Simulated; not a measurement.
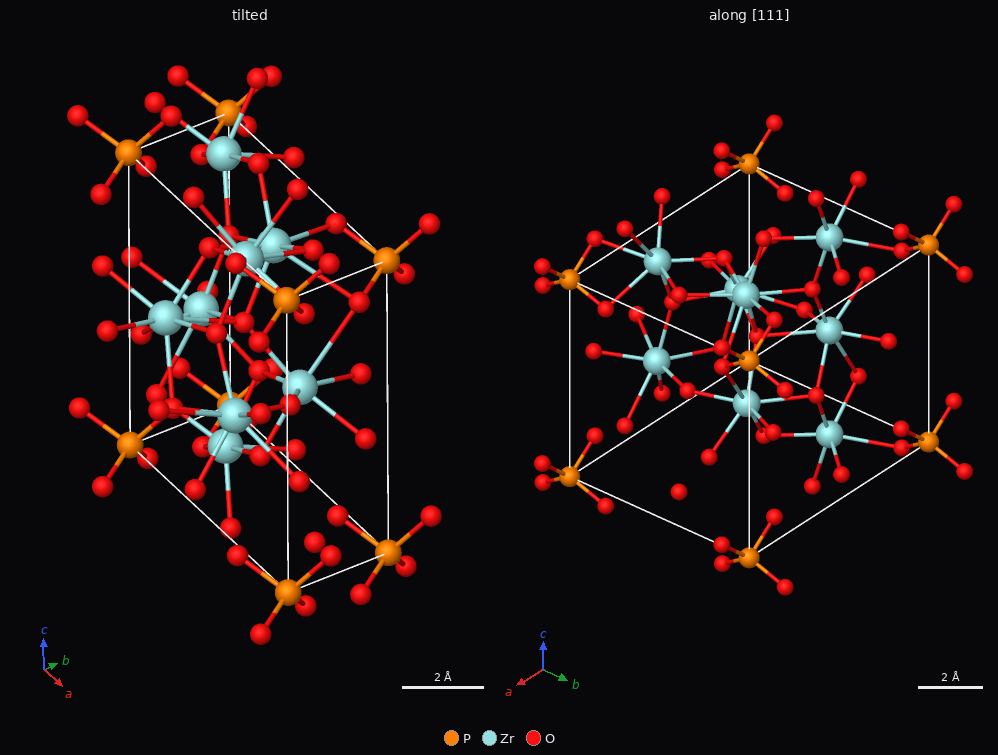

The image is a ball-and-stick drawing of a crystal, viewed slightly off an axis and along [111]. The edges of the simulation cell are marked. Some neighbours outside the box are added. Cell: a = 6.728 Å, b = 7.311 Å, c = 7.311 Å, α = 90.92°, β = 116.26°, γ = 116.26°.

The solid is Zr₇PO₁₆. All rotations and mirrors are lost; the group is P1. The cell holds 24 atoms (7 Zr, 1 P, 16 O), Z = 1.

The model was built from a structure listed in the Materials Project, repeated into a supercell with a point defect put in. The atoms were relaxed in a fixed cell with the program, DFT PBEsol, scalar-relativistic, plane waves, PAW.

Run time: the PBEsol relaxation behind this took 22 s (wall time) on 8 threads of Intel Xeon Platinum 8581C (Emerald Rapids). Shared host; development build.
